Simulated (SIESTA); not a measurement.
**A series of single points on SnSe**

System: SnSe (Pnma, 8 atoms in the cell).
Method: Kohn-Sham DFT of a periodic cell, LDA, PseudoDojo 0.4 standard, converted to PSML, no spin polarisation (SIESTA 5.4.2).

The 7 runs differ only in the geometry, by an even scaling of the cell at fixed fractional positions. The structure derives from an entry of the Crystallography Open Database.

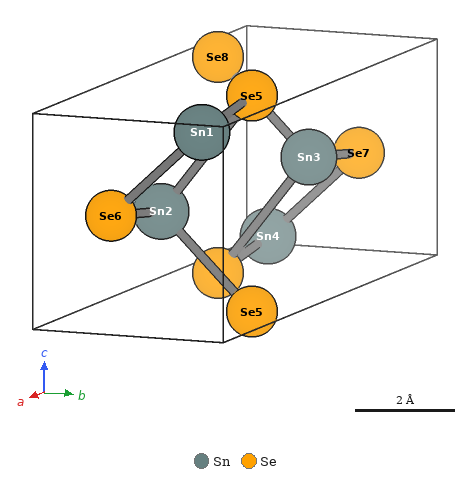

Figure 1. The structure of run 4 (ball-and-stick view of the cell of the calculation, seen slightly off an axis; atoms are numbered from 1 in the order of the input). An atom can appear more than once, as a periodic image.

**Input of run 4**
```
SystemName                      SnSe
SystemLabel                     SnSe
NumberOfSpecies                 2
NumberOfAtoms                   8
%block ChemicalSpeciesLabel
  1  50 Sn
  2  34 Se
%endblock ChemicalSpeciesLabel

LatticeConstant                 1.0 Ang
%block LatticeVectors
    11.4200000000     0.0000000000     0.0000000000
     0.0000000000     4.1900000000     0.0000000000
     0.0000000000     0.0000000000     4.4600000000
%endblock LatticeVectors
AtomicCoordinatesFormat         Fractional
%block AtomicCoordinatesAndAtomicSpecies
     0.8770000000     0.7500000000     0.9090000000  1  Sn
     0.6230000000     0.2500000000     0.4090000000  1  Sn
     0.3770000000     0.7500000000     0.5910000000  1  Sn
     0.1230000000     0.2500000000     0.0910000000  1  Sn
     0.6430000000     0.7500000000     0.9840000000  2  Se
     0.8570000000     0.2500000000     0.4840000000  2  Se
     0.1430000000     0.7500000000     0.5160000000  2  Se
     0.3570000000     0.2500000000     0.0160000000  2  Se
%endblock AtomicCoordinatesAndAtomicSpecies

%block kgrid.MonkhorstPack
    2   0   0  0.0
    0   4   0  0.0
    0   0   4  0.0
%endblock kgrid.MonkhorstPack
XC.Functional                   LDA
XC.Authors                      PW92
PAO.BasisSize                   DZP
PAO.EnergyShift                 0.003 Ry
Mesh.Cutoff                     500 Ry
OccupationFunction              FD
ElectronicTemperature           0.05 eV
MaxSCFIterations                120
SCF.MustConverge                false
SCF.Mixer.Method                Pulay
SCF.Mixer.Weight                0.25
SCF.Mixer.History               8
SCF.DM.Tolerance                5.0e-05
SCF.H.Tolerance                 1.0e-03 eV
WriteForces                     true
Charge.Mulliken                 end
%block PAO.Basis
  Sn 4
  n=5 0 2
    6.393 0.000
  n=5 1 2
    8.565 0.000
  n=4 2 2
    3.767 0.000
  n=5 2 1
    8.565
  Se 4
  n=4 0 2
    5.129 0.000
  n=4 1 2
    6.695 0.000
  n=3 2 2
    2.657 0.000
  n=4 2 1
    6.695
%endblock PAO.Basis
```

Command:
```bash
siesta SnSe.fdf > SnSe.out 2>&1
```

Run 5 differs from it as follows:
```diff
-    11.4200000000     0.0000000000     0.0000000000
-     0.0000000000     4.1900000000     0.0000000000
-     0.0000000000     0.0000000000     4.4600000000
+    11.4956313432     0.0000000000     0.0000000000
+     0.0000000000     4.2177491531     0.0000000000
+     0.0000000000     0.0000000000     4.4895372846
```

**Results, with one run withheld**

| run | volume per atom (Å³) | free energy per atom, from the lowest run given (meV) | pressure (GPa) | gap on the mesh (eV) |
| --- | --- | --- | --- | --- |
| 1 | 25.076 | 13.68 | 3.44 | 0.95 |
| 2 | 25.609 | 4.70 | 2.00 | 1.02 |
| 3 | 26.143 | 0.27 | 0.69 | 1.06 |
| 4 | 26.676 | 0.00 | −0.50 | 1.10 |
| 5 | 27.210 | ? | ? | ? |
| 6 | 27.743 | 10.37 | −2.54 | 1.16 |
| 7 | 28.277 | 20.32 | −3.40 | 1.19 |

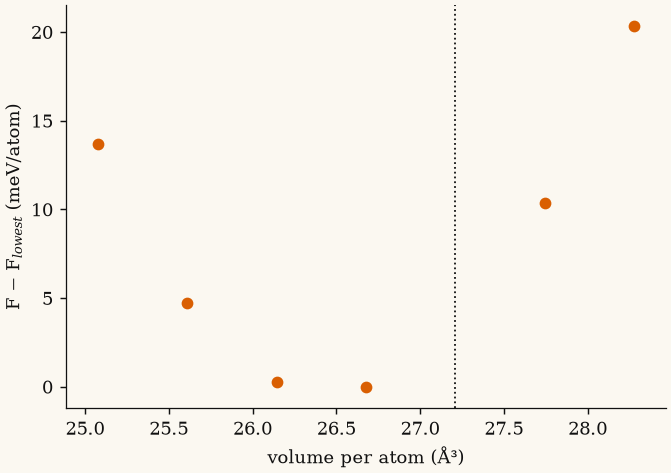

Figure 2. Free energy per atom of the runs given; the dotted line marks run 5.

What should run 5 give?

A cubic polynomial in V^(−2/3) (the Birch–Murnaghan form), fitted to the 6 runs given, misses them by at most 0.01 meV per atom. With x = V^(−2/3) − 0.11237 Å⁻², it reads F = −0.28661 − 501.38 x + 8.5257e+05 x² − 1.3959e+05 x³ (meV per atom). At run 5 it gives 3.49 meV per atom, and the run itself gives 3.49. The slope of the fit gives a pressure −dF/dV of −1.57 GPa there, and the run prints −1.57 GPa. The fit has its minimum at 26.444 Å³ per atom, where V d²F/dV² gives 58.3 GPa. Cell shape and fractional positions are held, so this is the stiffness under even scaling; the relaxed bulk modulus wasn't computed and can be far lower in a crystal of layers, chains or molecules like this one. The gap on the mesh goes, without turning, from 0.95 eV in run 1 to 1.19 eV in run 7; run 5 has 1.13 eV. These are gaps of this functional on this mesh, which can miss the band edges; they aren't the measured gap.

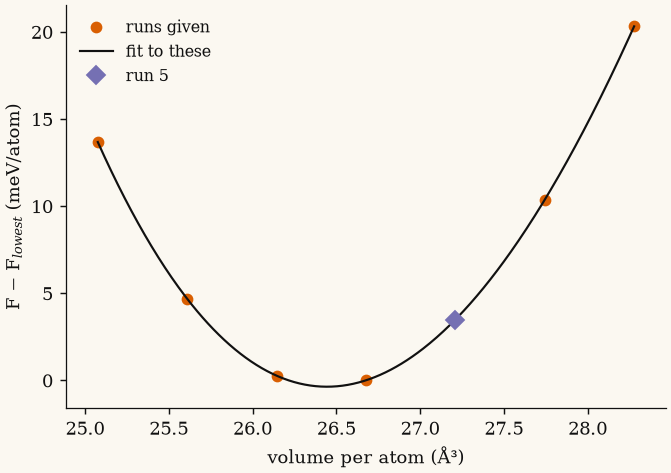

Figure 3. The fit and the withheld run.

**Some lines of the output (run 5)**
```
[...]
outcell: Cell volume (Ang**3)        :    217.6783
stepf: Fermi-Dirac step function
siesta: Etot    =    -21741.933679
siesta: FreeEng =    -21741.933680
        iscf     Eharris(eV)        E_KS(eV)     FreeEng(eV)     dDmax    Ef(eV) dHmax(eV)
siesta: E_KS(eV) =           -21742.9750
siesta: E_KS - E_eggbox =    -21742.9750
siesta: Etot    =    -21742.974988
siesta: FreeEng =    -21742.974991
siesta:         Fermi =      -4.602913
siesta: Cell volume =        217.678310 Ang**3
    Orbital volume contribution        =           8.524436 eV
```

Notes: Points of doubt noted for this run: mulliken charges of long orbitals. With a small basis of atomic orbitals these values can differ much from converged plane-wave results.

Time and hardware: 7 timed runs behind this (LDA single point; inputs of 8 atoms) took 77 to 90 s of wall time each (median 86 s), on one thread of Intel Xeon 6975P-C (Granite Rapids). Launch command of the longest: `siesta < SnSe.fdf > SnSe.out 2>&1`. The hosts were shared with other jobs.
